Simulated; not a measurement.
Start from this file.

```
CELL_PARAMETERS angstrom
6.62435 0.00000 0.00000
-3.31218 5.73686 0.00000
0.00000 0.00000 3.93376
ATOMIC_POSITIONS crystal
Zr 0.41767 0.41767 0.00000
Zr 0.58233 0.00000 0.00000
Zr 0.00000 0.58233 0.00000
As 0.00000 0.00000 0.00000
As 0.66667 0.33333 0.50000
As 0.33333 0.66667 0.50000
Ru 0.00000 0.24375 0.50000
Ru 0.24375 0.00000 0.50000
Ru 0.75625 0.75625 0.50000
```

**Describe the structure that this file defines.**

The stoichiometry is ZrAsRu. It belongs to space group P-62m (No. 189) and has a primitive hexagonal lattice. Atoms per cell: 9 (3 Zr, 3 As, 3 Ru). Every Zr atom has five As at 2.77 to 2.80 Å as neighbours. The Ru atoms are each bonded to four As in a distorted tetrahedral arrangement at 2.54 to 2.56 Å. As takes two kinds of site: 1a with six Ru and three Zr (2.54 Å to Ru, 2.77 Å to Zr); 2d with six Zr and three Ru (2.80 Å to Zr, 2.56 Å to Ru). Some metal-metal contacts may not be counted. The bonds build a three-dimensional framework.

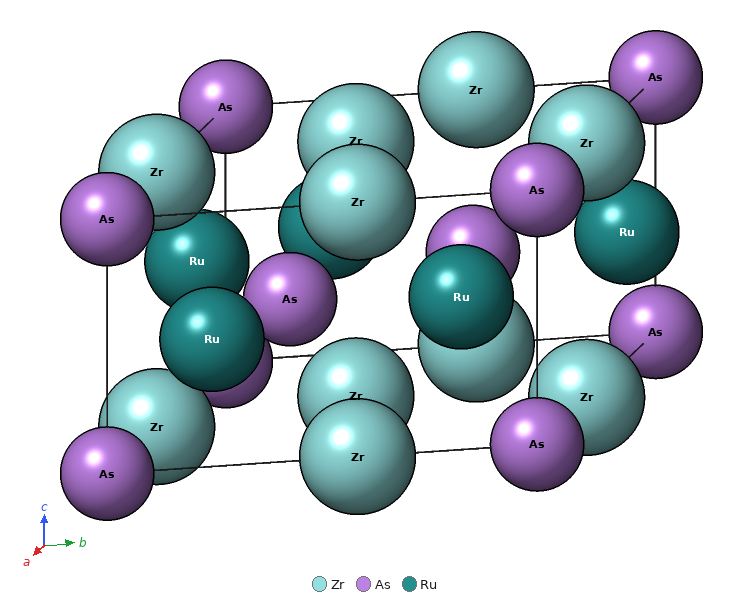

A spheres-only rendering, viewed slightly off an axis. The wireframe shows the conventional unit cell.

Provenance: a structure listed in the Materials Project. Earlier steps of the study may have refined or changed the cell and positions. It went into a calculation with the program.

At this level of theory the cell isn't at rest (stretched, at -6 GPa), so its distances can differ from those at equilibrium, the more so the softer the solid.

The PBEsol single point behind this (9 atoms in its input) took 2.8 min (wall time) on 2 threads of Arm Neoverse V2, with a peak memory of 1.2 GiB. The command was `dft run input.yaml --threads 2 --pin off --max-ram 5120MiB --backend cpu --events-out ev --progress --plain --runs-dir out`. The host was shared, so the time is rough. The program was a development build.
